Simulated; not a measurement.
**Geometry relaxation of CrGa15P16 (part 2 of 2)**

Continued. System: CrGa15P16 (defect cell, 32 atoms in the cell). Method: DFT, PBE, plane waves, PAW, spin-polarised; cutoff 420 eV, 2×3×3 k-mesh, Gaussian smearing of 0.01 eV, collinear spins. The structure derives from a Materials Project entry. Some settings of this run were made unusual or wrong on purpose.

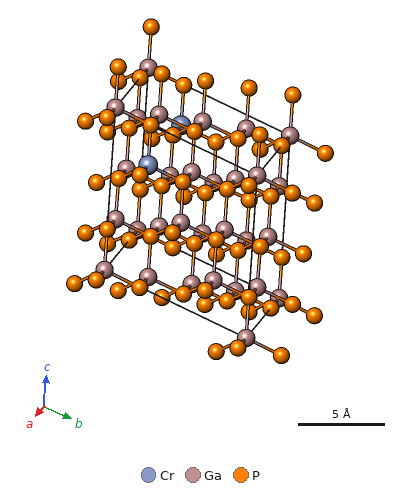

Figure 1. The geometry at step 2 of the log (ball-and-stick view of the cell of the calculation, seen slightly off an axis; bonded neighbours outside the cell are drawn too).

**Output, continued**
```
  k-point 0 ↑: bands = ["-65.5952", "-36.9748", "-36.9576", "-36.9554", "-7.8338", "-7.8328", "-7.8327", "-7.8268", "-7.8254", "-7.8252", "-7.8240", "-7.8239", "-7.8225", "-7.8045", "-7.8044", "-7.8025", "-7.7814", "-7.7778", "-7.7738", "-7.7616", "-7.7346", "-7.7333", "-7.7289", "-7.7275", "-7.7268", "-7.7244", "-7.7236", "-7.7228", "-7.7143", "-7.7131", "-7.7123", "-7.7122", "-7.7103", "-7.7099", "-7.7083", "-7.7072", "-7.7072", "-7.7061", "-7.7049", "-7.7039",
      "-7.7035", "-7.7028", "-7.7026", "-7.7009", "-7.7006", "-7.6993", "-7.6980", "-7.6970", "-7.6937", "-7.6735", "-7.6730", "-7.6719", "-7.6663", "-7.6662", "-7.6650", "-7.6647", "-7.6636", "-7.6622", "-7.6620", "-7.6605", "-7.6597", "-7.6561", "-7.6549", "-7.6546", "-7.6522", "-7.6519", "-7.6499", "-7.6478", "-7.6477", "-7.6458", "-7.6447", "-7.6429", "-7.6426", "-7.6421", "-7.6417", "-7.6415", "-7.6408", "-7.6401", "-7.6395", "-5.0139",
      "-4.7033", "-4.5831", "-4.4604", "-3.5277", "-3.4796", "-3.3866", "-3.3683", "-3.3320", "-3.2457", "-3.1401", "-3.1248", "-3.0949", "-3.0266", "-2.9953", "-2.8548", "0.4908", "0.5011", "0.5659", "0.6435", "0.7478", "0.7647", "0.7704", "0.8948", "0.9512", "0.9646", "1.0262", "1.9497", "2.4604", "2.6813", "3.0507", "3.2417", "3.3897", "3.3911", "3.5038", "3.5497", "3.6496", "3.7246", "3.7476", "3.8375", "3.8401",
      "3.9370", "4.0537", "4.3226", "4.5280", "4.5399", "4.5539", "4.6146", "4.6783", "4.6906", "4.7579", "4.8224", "4.8398", "4.8959", "4.9090", "4.9418", "5.4682", "5.4695", "5.5023", "5.5923", "5.6143", "5.9261", "5.9573", "6.1473", "6.3230", "6.4304", "7.3074", "7.5087", "7.5487", "8.9910", "9.0001", "9.0250", "9.0509", "9.1331", "9.1353", "9.2086", "9.4678", "9.4838", "9.5323", "9.5508", "9.5626",
      "9.6604", "9.7438", "9.7657", "10.2500", "10.7405", "10.8518", "11.0990", "11.2718", "11.3707", "11.3978", "11.4014", "11.4477", "11.4718", "11.5216", "11.5355", "11.5945", "11.6997"]
  k-point 1 ↑: bands = ["-65.5952", "-36.9748", "-36.9576", "-36.9554", "-7.8361", "-7.8356", "-7.8342", "-7.8268", "-7.8254", "-7.8232", "-7.8230", "-7.8206", "-7.8188", "-7.8060", "-7.8038", "-7.8023", "-7.7828", "-7.7803", "-7.7750", "-7.7578", "-7.7350", "-7.7338", "-7.7288", "-7.7267", "-7.7258", "-7.7237", "-7.7223", "-7.7210", "-7.7154", "-7.7151", "-7.7140", "-7.7133", "-7.7118", "-7.7111", "-7.7099", "-7.7093", "-7.7084", "-7.7073", "-7.7062", "-7.7053",
      "-7.7044", "-7.7016", "-7.7013", "-7.7001", "-7.6997", "-7.6980", "-7.6949", "-7.6945", "-7.6908", "-7.6751", "-7.6744", "-7.6740", "-7.6668", "-7.6659", "-7.6647", "-7.6640", "-7.6634", "-7.6614", "-7.6596", "-7.6590", "-7.6583", "-7.6556", "-7.6545", "-7.6534", "-7.6521", "-7.6514", "-7.6504", "-7.6477", "-7.6472", "-7.6468", "-7.6460", "-7.6449", "-7.6443", "-7.6439", "-7.6432", "-7.6423", "-7.6396", "-7.6387", "-7.6378", "-5.1184",
      "-4.6478", "-4.4910", "-4.3198", "-3.6855", "-3.5918", "-3.5266", "-3.3967", "-3.3355", "-3.2411", "-3.1710", "-3.0998", "-3.0305", "-2.9626", "-2.9055", "-2.8082", "0.4602", "0.4704", "0.4767", "0.5812", "0.6824", "0.7755", "0.8083", "0.9201", "0.9880", "1.1531", "1.2567", "1.8342", "2.2579", "2.6327", "3.0233", "3.1370", "3.3029", "3.3905", "3.5369", "3.5850", "3.6646", "3.6877", "3.8217", "3.9047", "3.9587",
      "4.1186", "4.1693", "4.4111", "4.4439", "4.4611", "4.4706", "4.6359", "4.6756", "4.6935", "4.7591", "4.8275", "4.8974", "4.9606", "5.0035", "5.0723", "5.2489", "5.2588", "5.3830", "5.5399", "5.5559", "5.9099", "5.9540", "6.0993", "6.3062", "6.4632", "7.1931", "7.4829", "7.5605", "8.9660", "8.9903", "9.0662", "9.1543", "9.2126", "9.3547", "9.3879", "9.5639", "9.6100", "9.6841", "9.7488", "9.7899",
      "9.8693", "9.9502", "10.0046", "10.1289", "10.3547", "10.5513", "10.8846", "11.0516", "11.2489", "11.2725", "11.3018", "11.3235", "11.3400", "11.3787", "11.4210", "11.5830", "11.6221"]
  k-point 2 ↑: bands = ["-65.5952", "-36.9748", "-36.9576", "-36.9554", "-7.8408", "-7.8405", "-7.8382", "-7.8244", "-7.8219", "-7.8210", "-7.8192", "-7.8138", "-7.8110", "-7.8095", "-7.8048", "-7.8026", "-7.7879", "-7.7816", "-7.7803", "-7.7530", "-7.7360", "-7.7355", "-7.7224", "-7.7211", "-7.7205", "-7.7198", "-7.7196", "-7.7190", "-7.7187", "-7.7180", "-7.7173", "-7.7171", "-7.7164", "-7.7154", "-7.7143", "-7.7134", "-7.7128", "-7.7121", "-7.7113", "-7.7062",
      "-7.7053", "-7.6998", "-7.6988", "-7.6973", "-7.6965", "-7.6941", "-7.6913", "-7.6906", "-7.6868", "-7.6798", "-7.6778", "-7.6765", "-7.6639", "-7.6630", "-7.6624", "-7.6622", "-7.6610", "-7.6601", "-7.6596", "-7.6590", "-7.6558", "-7.6542", "-7.6528", "-7.6525", "-7.6518", "-7.6508", "-7.6507", "-7.6497", "-7.6495", "-7.6479", "-7.6476", "-7.6470", "-7.6462", "-7.6461", "-7.6453", "-7.6439", "-7.6384", "-7.6374", "-7.6365", "-5.2812",
      "-4.3473", "-4.2133", "-4.1706", "-4.0259", "-3.7528", "-3.6954", "-3.5579", "-3.4747", "-3.2093", "-3.1601", "-3.1031", "-3.0672", "-2.9346", "-2.6761", "-2.6538", "0.2118", "0.3144", "0.6857", "0.7461", "0.7481", "0.8016", "0.8252", "0.8541", "0.9791", "1.0400", "1.6206", "2.0931", "2.2066", "2.4077", "2.9590", "3.0092", "3.1177", "3.1640", "3.2662", "3.6775", "3.8478", "3.8999", "3.9846", "4.0626", "4.1144",
      "4.1334", "4.1956", "4.2826", "4.3341", "4.3608", "4.3798", "4.3980", "4.5413", "4.6146", "4.7377", "4.7827", "4.7955", "5.1067", "5.1449", "5.2425", "5.2472", "5.4357", "5.5045", "5.5986", "5.6543", "5.7311", "6.0451", "6.0623", "6.1667", "6.3181", "7.2195", "7.4364", "7.4578", "8.6125", "9.2231", "9.2558", "9.3526", "9.4569", "9.5206", "9.5347", "9.5443", "9.6820", "9.7064", "9.8426", "9.9916",
      "10.1317", "10.1704", "10.2355", "10.2638", "10.3534", "10.3883", "10.4992", "10.8679", "10.9004", "11.0196", "11.0258", "11.3715", "11.3913", "11.4538", "11.5050", "11.5584", "11.6250"]
  k-point 5 ↓: bands = ["-62.7827", "-34.2352", "-34.1830", "-34.1673", "-7.8403", "-7.8403", "-7.8388", "-7.8210", "-7.8194", "-7.8176", "-7.8162", "-7.8112", "-7.8095", "-7.8071", "-7.8023", "-7.8014", "-7.7837", "-7.7786", "-7.7784", "-7.7469", "-7.7354", "-7.7350", "-7.7206", "-7.7205", "-7.7188", "-7.7177", "-7.7171", "-7.7167", "-7.7161", "-7.7151", "-7.7149", "-7.7141", "-7.7131", "-7.7123", "-7.7116", "-7.7113", "-7.7097", "-7.7097", "-7.7085", "-7.7068",
      "-7.7056", "-7.6996", "-7.6986", "-7.6947", "-7.6943", "-7.6919", "-7.6857", "-7.6855", "-7.6839", "-7.6784", "-7.6764", "-7.6759", "-7.6613", "-7.6605", "-7.6590", "-7.6584", "-7.6577", "-7.6568", "-7.6558", "-7.6549", "-7.6534", "-7.6523", "-7.6509", "-7.6505", "-7.6491", "-7.6491", "-7.6489", "-7.6477", "-7.6472", "-7.6465", "-7.6455", "-7.6448", "-7.6448", "-7.6441", "-7.6431", "-7.6413", "-7.6343", "-7.6342", "-7.6334", "-5.3353",
      "-4.2783", "-4.2169", "-3.9951", "-3.9475", "-3.8456", "-3.6639", "-3.6000", "-3.4403", "-3.3115", "-3.2469", "-3.1537", "-3.0844", "-2.9857", "-2.6974", "-2.6941", "0.2211", "0.3254", "0.6666", "0.7631", "0.7958", "0.8957", "0.9607", "1.0153", "1.0488", "1.2983", "1.5883", "1.8566", "2.1109", "2.2883", "3.0009", "3.0638", "3.1913", "3.2798", "3.4289", "3.8004", "3.8140", "3.9240", "3.9916", "3.9937", "4.0438",
      "4.1241", "4.1494", "4.1816", "4.2776", "4.2818", "4.3871", "4.3990", "4.5847", "4.9459", "4.9512", "5.0139", "5.0179", "5.3873", "5.4037", "5.4472", "5.4899", "5.5215", "5.6732", "5.6906", "5.7694", "5.8382", "6.2901", "6.3311", "8.0204", "8.1747", "8.3000", "8.4936", "8.5412", "8.8576", "9.1022", "9.2304", "9.2444", "9.4090", "9.5334", "9.5352", "9.6640", "9.7864", "9.8696", "10.0050", "10.0110",
      "10.1406", "10.1830", "10.3290", "10.3836", "10.4209", "10.5126", "10.5870", "11.1191", "11.1210", "11.1921", "11.2348", "11.3175", "11.3451", "11.4883", "11.5751", "11.6424", "11.7630"]
--- Relaxed structure (2 steps of the walk, 2 accepted, 0 SCFs on fresh bases) ---
  F+E_penalty+E_count = -72225.98808604 eV   max|allowed force component| = 1.670e-2 eV/Å
  atoms:
    - { symbol: Cr, position: [0.0002170767207773372, 0.25043218295301906, 0.750432182953019] }
    - { symbol: Ga, position: [0.7503899840927224, 0.24990523156782415, 0.9997985709719298] }
    - { symbol: Ga, position: [0.49999866512899327, 0.2499755208953527, 0.24993612188122658] }
    - { symbol: Ga, position: [0.24986307991329657, 0.00047063149064688337, 0.7500241690630987] }
    - { symbol: Ga, position: [0.24986307991329657, 0.25002416906309877, 0.5004706314906469] }
    - { symbol: Ga, position: [0.9999794942190723, 1.000227083039655, 1.0000190316744901] }
    - { symbol: Ga, position: [0.7502048140476144, 0.0002463803652466845, 0.2507949072272877] }
    - { symbol: Ga, position: [0.49999866512899327, 0.7499361218812266, 0.7499755208953527] }
    - { symbol: Ga, position: [0.5006312738116363, 0.00023680082606942427, 0.5002368008260694] }
    - { symbol: Ga, position: [0.2495036695416703, 0.7492281185082663, 0.9994091808521901] }
    - { symbol: Ga, position: [2.306786985833975e-5, 0.7499629015320739, 0.2499629015320739] }
    - { symbol: Ga, position: [0.7503899840927222, 0.49979857097192976, 0.7499052315678241] }
    - { symbol: Ga, position: [0.7502048140476143, 0.7507949072272875, 0.5002463803652466] }
    - { symbol: Ga, position: [0.49935546488634014, 0.4995076018888926, 0.9995076018888925] }
    - { symbol: Ga, position: [0.24950366954167033, 0.4994091808521902, 0.24922811850826646] }
    - { symbol: Ga, position: [-2.0505780927676374e-5, 0.5000190316744901, 0.5002270830396551] }
    - { symbol: P, position: [-0.00017356896114212317, 0.4959531548090267, 0.7495524571133816] }
    - { symbol: P, position: [0.750001365647503, 0.4997919510009518, -0.00020804899904811047] }
    - { symbol: P, position: [0.4999112839586597, 0.5000486407909448, 0.24985884717521095] }
    - { symbol: P, position: [0.24587838907052312, 0.24992668846765564, 0.7499266884676556] }
    - { symbol: P, position: [0.2497694599176684, 0.4997743282773811, 0.49986524770531293] }
    - { symbol: P, position: [-0.00017356896114212317, 0.24955245711338153, -0.004046845190973272] }
    - { symbol: P, position: [0.750161666021816, 0.24998708633642241, 0.2502087803329022] }
    - { symbol: P, position: [0.5001522191153516, 6.252884931506886e-5, 0.749981937519397] }
    - { symbol: P, position: [0.5001522191153515, 0.249981937519397, 0.500062528849315] }
    - { symbol: P, position: [0.2497694599176684, -0.00013475229468704053, -0.00022567172261885038] }
    - { symbol: P, position: [-7.83417446290069e-6, 0.00012427496640357583, 0.2503494061758463] }
    - { symbol: P, position: [0.750161666021816, 0.7502087803329021, 0.7499870863364223] }
    - { symbol: P, position: [0.7543896423109969, 0.004579515526477063, 0.504579515526477] }
    - { symbol: P, position: [0.4999112839586598, 0.7498588471752109, 4.864079094499263e-5] }
    - { symbol: P, position: [0.24999785403984429, 0.7497607202161001, 0.2497607202161001] }
    - { symbol: P, position: [-7.834174462928445e-6, 0.7503494061758461, 0.5001242749664035] }
```

**Trajectory as extended XYZ (Å, eV, eV/Å), 2 frames, from step=1 to step=2**
```
32
Lattice="-5.5051 5.5051 -5.5051 5.5051 -5.5051 -5.5051 -5.5051 -5.5051 5.5051" Properties=species:S:1:pos:R:3:forces:R:3 step=1 energy=-72225.98758
Cr   -2.7526   -5.5051    2.7526    0.0031  -0.0119   0.0031
Ga   -8.2580   -2.7489   -0.0037    0.0027   0.0037  -0.0007
Ga   -2.7526    0.0000   -2.7526   -0.0065  -0.0009  -0.0030
Ga   -5.5014   -2.7563    2.7522    0.0008  -0.0018  -0.0001
Ga   -2.7529   -2.7563    0.0037   -0.0001  -0.0018   0.0008
Ga   -5.5014   -5.5054   -5.5088   -0.0021  -0.0075   0.0040
Ga   -5.5088    2.7489   -2.7522    0.0049   0.0016  -0.0080
Ga   -2.7526   -5.5051   -2.7526   -0.0030  -0.0009  -0.0065
Ga   -5.5088    0.0003   -0.0037   -0.0023  -0.0094  -0.0023
Ga   -2.7522   -8.2540    0.0037   -0.0051  -0.0007  -0.0034
Ga    2.7526   -5.5051   -2.7526   -0.0011  -0.0047  -0.0011
Ga   -5.5088   -2.7489   -2.7529   -0.0007   0.0037   0.0027
Ga   -2.7522   -2.7563   -5.5088   -0.0080   0.0016   0.0049
Ga   -5.5014   -5.5048    0.0037    0.0005  -0.0031   0.0005
Ga    0.0037   -2.7489   -2.7522   -0.0034  -0.0007  -0.0051
Ga   -0.0037   -5.5054    0.0037    0.0040  -0.0075  -0.0021
P    -1.3981   -6.8596    1.3981    0.0123   0.0253   0.0054
P    -1.3756    1.3767   -6.8807   -0.0055   0.0066  -0.0055
P    -1.3758   -1.3770   -4.1295    0.0088   0.0046   0.0040
P    -4.1071   -4.1506    1.3981    0.0104   0.0034   0.0104
P    -1.3756   -4.1282   -1.3758   -0.0009   0.0002   0.0117
P     1.3981   -1.3545   -1.3981    0.0054   0.0253   0.0123
P    -4.1293    1.3770   -4.1295   -0.0130  -0.0078   0.0102
P    -6.8807   -1.3770    1.3758   -0.0073   0.0086  -0.0071
P    -4.1293   -1.3770   -1.3756   -0.0071   0.0086  -0.0073
P    -1.3758    1.3770   -1.3756    0.0117   0.0002  -0.0009
P    -1.3756   -1.3767    1.3756   -0.0063  -0.0051   0.0060
P    -4.1295   -4.1282   -4.1293    0.0102  -0.0078  -0.0130
P    -6.9032    1.3545   -1.3981   -0.0213  -0.0319  -0.0213
P     1.3756   -1.3770   -6.8809    0.0040   0.0046   0.0088
P     1.3756   -4.1284   -4.1295    0.0086   0.0107   0.0086
P     1.3756   -6.8819   -1.3756    0.0060  -0.0051  -0.0063
32
Lattice="-5.5051 5.5051 -5.5051 5.5051 -5.5051 -5.5051 -5.5051 -5.5051 5.5051" Properties=species:S:1:pos:R:3:forces:R:3 step=2 energy=-72225.98809
Cr   -2.7538   -5.5087    2.7514   -0.0024  -0.0117  -0.0024
Ga   -8.2592   -2.7488   -0.0027   -0.0007   0.0031  -0.0005
Ga   -2.7523    0.0005   -2.7528   -0.0055   0.0005  -0.0010
Ga   -5.5019   -2.7560    2.7509    0.0006  -0.0017  -0.0021
Ga   -2.7543   -2.7560    0.0032   -0.0021  -0.0017   0.0006
Ga   -5.5039   -5.5066   -5.5061   -0.0003  -0.0079   0.0016
Ga   -5.5093    2.7480   -2.7507    0.0021  -0.0003  -0.0055
Ga   -2.7528   -5.5046   -2.7523   -0.0010   0.0005  -0.0055
Ga   -5.5086    0.0009   -0.0035   -0.0010  -0.0039  -0.0010
Ga   -2.7508   -8.2529    0.0037   -0.0036   0.0001  -0.0018
Ga    2.7524   -5.5046   -2.7527   -0.0002  -0.0051  -0.0002
Ga   -5.5079   -2.7488   -2.7541   -0.0005   0.0031  -0.0007
Ga   -2.7507   -2.7572   -5.5093   -0.0055  -0.0003   0.0021
Ga   -5.5016   -5.5032    0.0035    0.0000  -0.0010   0.0000
Ga    0.0037   -2.7478   -2.7508   -0.0018   0.0001  -0.0036
Ga   -0.0010   -5.5066    0.0013    0.0016  -0.0079  -0.0003
P    -1.3951   -6.8576    1.3970    0.0142   0.0151   0.0017
P    -1.3763    1.3786   -6.8814   -0.0003  -0.0003  -0.0003
P    -1.3747   -1.3763   -4.1294    0.0001  -0.0018  -0.0017
P    -4.1061   -4.1507    1.3990    0.0037   0.0076   0.0037
P    -1.3755   -4.1281   -1.3745    0.0011   0.0009   0.0005
P     1.3970   -1.3525   -1.3951    0.0017   0.0151   0.0142
P    -4.1309    1.3761   -4.1285    0.0032  -0.0003   0.0006
P    -6.8818   -1.3757    1.3750    0.0020  -0.0010   0.0039
P    -4.1301   -1.3757   -1.3767    0.0039  -0.0010   0.0020
P    -1.3745    1.3770   -1.3755    0.0005   0.0009   0.0011
P    -1.3775   -1.3789    1.3776    0.0010   0.0085  -0.0011
P    -4.1285   -4.1290   -4.1309    0.0006  -0.0003   0.0032
P    -6.9056    1.3500   -1.4004   -0.0098  -0.0167  -0.0098
P     1.3757   -1.3763   -6.8799   -0.0017  -0.0018   0.0001
P     1.3763   -4.1262   -4.1288    0.0012   0.0004   0.0012
P     1.3776   -6.8840   -1.3775   -0.0011   0.0085   0.0010
```

**Outcome**

- outcome: converged
- electrons treated: 289
- free energy: −72225.9881 eV
- Fermi energy: 7.290 eV
- gap on the k-point mesh: none (metallic)
- net moment of the cell: 3.00 μB
- integrated absolute moment: 3.65 μB
- final volume: 667.36 Å³
- largest force (length of the vector) at the end: 0.022 eV/Å
- wall time: 2 min (CPU time 7.8 min)
- peak memory: 2.9 GiB

**Remarks**

The input was spoiled on purpose: a mesh that breaks the symmetry (`kpoints.mp_grid.grid`). The run converged; whether the setting changed the result can't be told without a sound run beside it. Warnings of the run: the k-point mesh lowers the symmetry that the run can use.
